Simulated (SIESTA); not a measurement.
**Energy of Ge along an even scaling of the cell**

System: Ge (P6₃/mmc, 4 atoms in the cell).
Method: Kohn-Sham DFT of a periodic cell, LDA, PseudoDojo 0.4 standard, converted to PSML, no spin polarisation (SIESTA 5.4.2).

The 7 runs differ only in the geometry, by an even scaling of the cell at fixed fractional positions. The structure derives from a Materials Project entry.

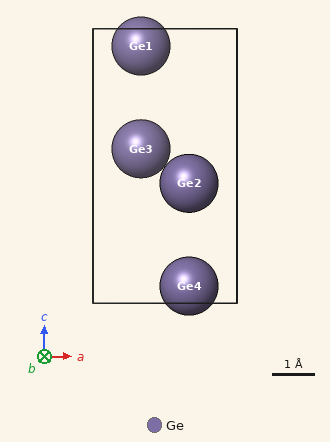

Figure 1. The structure of run 4 (spheres-only view of the cell of the calculation, along the b axis; atoms are numbered from 1 in the order of the input). An atom can appear more than once, as a periodic image.

**Input of run 4**
```
SystemName                      Ge
SystemLabel                     Ge
NumberOfSpecies                 1
NumberOfAtoms                   4
%block ChemicalSpeciesLabel
  1  32 Ge
%endblock ChemicalSpeciesLabel

LatticeConstant                 1.0 Ang
%block LatticeVectors
     3.9975858431     0.0000000000     0.0000000000
    -1.9987929216     3.4620108940     0.0000000000
     0.0000000000     0.0000000000     6.5993779500
%endblock LatticeVectors
AtomicCoordinatesFormat         Fractional
%block AtomicCoordinatesAndAtomicSpecies
     0.3333333333     0.6666666667     0.9370987500  1  Ge
     0.6666666667     0.3333333333     0.4370987500  1  Ge
     0.3333333333     0.6666666667     0.5629012500  1  Ge
     0.6666666667     0.3333333333     0.0629012500  1  Ge
%endblock AtomicCoordinatesAndAtomicSpecies

%block kgrid.MonkhorstPack
    8   0   0  0.0
    0   8   0  0.0
    0   0   4  0.0
%endblock kgrid.MonkhorstPack
XC.Functional                   LDA
XC.Authors                      PW92
PAO.BasisSize                   DZP
PAO.EnergyShift                 0.003 Ry
Mesh.Cutoff                     800 Ry
OccupationFunction              FD
ElectronicTemperature           0.05 eV
MaxSCFIterations                120
SCF.MustConverge                false
SCF.Mixer.Method                Pulay
SCF.Mixer.Weight                0.25
SCF.Mixer.History               8
SCF.DM.Tolerance                5.0e-05
SCF.H.Tolerance                 1.0e-03 eV
WriteForces                     true
Charge.Mulliken                 end
BandLinesScale                  ReciprocalLatticeVectors
%block BandLines
    1    0.000000   0.000000   0.000000  \Gamma
   11    0.500000   0.000000   0.000000  M
    7    0.333333   0.333333   0.000000  K
   13    0.000000   0.000000   0.000000  \Gamma
    6    0.000000   0.000000   0.500000  A
   11    0.500000   0.000000   0.500000  L
    7    0.333333   0.333333   0.500000  H
   13    0.000000   0.000000   0.500000  A
    1    0.500000   0.000000   0.500000  L
    6    0.500000   0.000000   0.000000  M
    1    0.333333   0.333333   0.000000  K
    6    0.333333   0.333333   0.500000  H
%endblock BandLines
%block PAO.Basis
  Ge 4
  n=4 0 2
    5.960 0.000
  n=4 1 2
    8.098 0.000
  n=3 2 2
    3.189 0.000
  n=4 2 1
    8.098
%endblock PAO.Basis
```

Command:
```bash
siesta < Ge.fdf > Ge.out 2>&1
```

Run 5 has the same physical settings and fractional positions; its lattice vectors (Å) are:
```
   4.024061    0.000000    0.000000
  -2.012030    3.484939    0.000000
   0.000000    0.000000    6.643084
```

**Results, with one run withheld**

```tsv
run	volume per atom (Å³)	free energy per atom, from the lowest run given (meV)	pressure (GPa)	gap on the mesh (eV)
1	21.463	11.71	3.79	0.00
2	21.920	3.51	2.01	0.00
3	22.377	0.00	0.50	0.07
4	22.833	0.57	−0.87	0.17
5	23.290	?	?	?
6	23.747	12.45	−3.25	0.05
7	24.203	23.09	−4.20	0.00
```

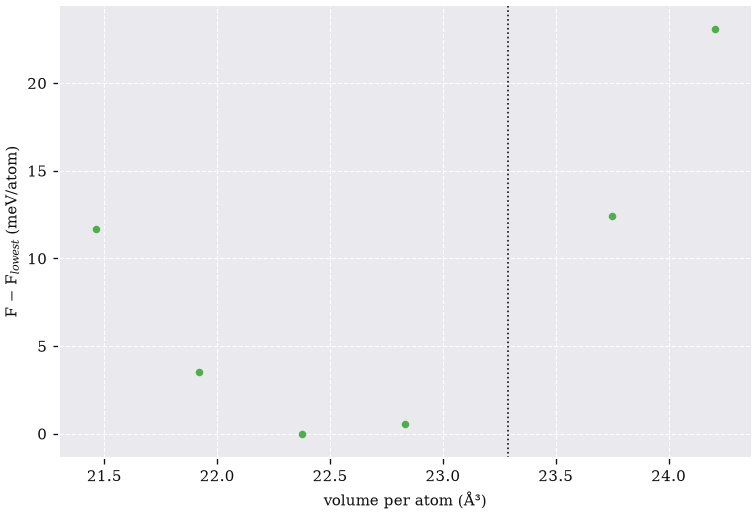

Figure 2. Free energy per atom of the runs given; the dotted line marks run 5.

Fit the runs given and predict run 5.

A cubic polynomial in V^(−2/3) (the Birch–Murnaghan form), fitted to the 6 runs given, misses them by at most 0.03 meV per atom. With x = V^(−2/3) − 0.12465 Å⁻², it reads F = 0.063524 − 949.46 x + 6.9155e+05 x² + 7.2861e+05 x³ (meV per atom). At run 5 it gives 4.84 meV per atom, and the run itself gives 4.83. The slope of the fit gives a pressure −dF/dV of −2.11 GPa there, and the run prints −2.12 GPa. The fit has its minimum at 22.537 Å³ per atom, where V d²F/dV² gives 68.8 GPa. Cell shape and fractional positions are held, so this is the stiffness under even scaling; the relaxed bulk modulus wasn't computed. The gap on the mesh lies between 0.00 eV (run 1) and 0.17 eV (run 4); run 5 has 0.11 eV. These are gaps of this functional on this mesh, which can miss the band edges; they aren't the measured gap.

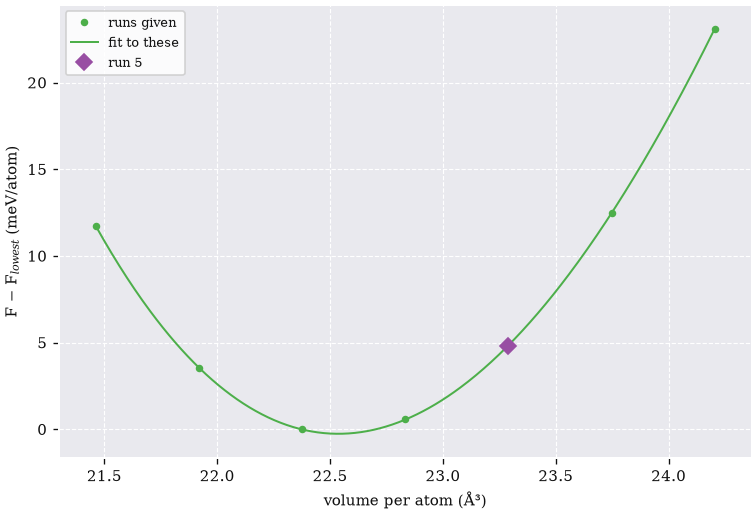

Figure 3. The fit and the withheld run.

**Some lines of the output (run 5)**
```
[...]
outcell: Cell volume (Ang**3)        :     93.1600
stepf: Fermi-Dirac step function
siesta: Etot    =     -9710.986803
siesta: FreeEng =     -9710.988085
        iscf     Eharris(eV)        E_KS(eV)     FreeEng(eV)     dDmax    Ef(eV) dHmax(eV)
siesta: E_KS(eV) =            -9711.0540
siesta: E_KS - E_eggbox =     -9711.0540
siesta: Etot    =     -9711.054041
siesta: FreeEng =     -9711.055612
siesta:         Fermi =      -4.842023
siesta: Cell volume =         93.159983 Ang**3
    Orbital volume contribution        =           4.768802 eV
```

Notes: Points of doubt noted for this run: mulliken charges mean little with such far-reaching orbitals. With a small basis of atomic orbitals these values can differ much from converged plane-wave results.

Wall times with 4 atoms in the input: LDA band structure, 1.7 min; LDA single point (6 runs), 97 s to 1.9 min each. They ran on one thread of Arm Neoverse V1. This isn't a like-for-like benchmark. The hosts were shared, so the times are rough.
